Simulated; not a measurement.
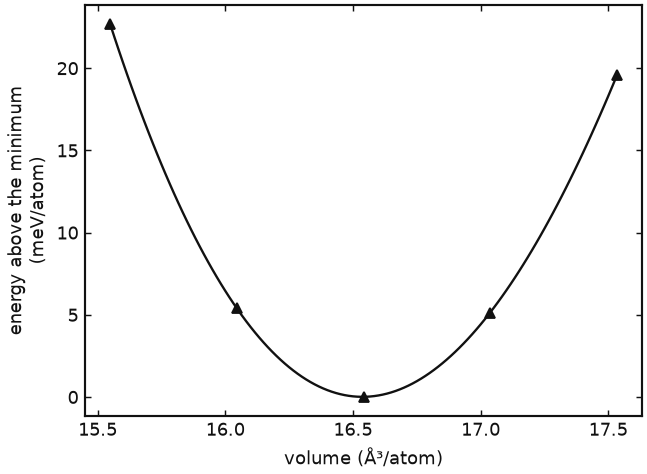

The plot gives the computed energy above the minimum against volume.

Computed with an electronic-structure code: third-order Birch-Murnaghan fit to density functional energies at scaled volumes of the given relaxed cell, shape and atoms relaxed at each volume (as far as symmetry leaves them free); energies count from the fitted minimum; plane waves with PAW datasets, Γ-centred k mesh. Level: PBEsol, no spin polarisation.

**For which of these solids was it computed?**
A. CoSn, P6/mmm (No. 191)
B. Ti, Im-3m (No. 229)
C. ZrS₂, P-3m1 (No. 164)

B, Ti: energy above the minimum from 0.0 meV/atom to 22.7 meV/atom, V0 16.54 Å³/atom, B0 113 GPa. The others give: CoSn, energy above the minimum from 0.0 meV/atom to 137.1 meV/atom, V0 16.39 Å³/atom, B0 146 GPa; ZrS₂, energy above the minimum from 0.0 meV/atom to 6.2 meV/atom, V0 22.36 Å³/atom, B0 17 GPa.

For CoSn, limits of the calculation: no spin polarisation, a magnetic state may lie lower.

For ZrS₂, limits of the calculation: a crossing between the sampled k points may be missed; pressure derivative unusual.

Time and hardware: 18 of the runs behind this took 0.81 to 69 s of wall time each (median 31 s), on 1 to 2 threads of various AMD EPYC, Arm Neoverse and Intel Xeon processors. The hosts were shared with other jobs. The program was a development build.
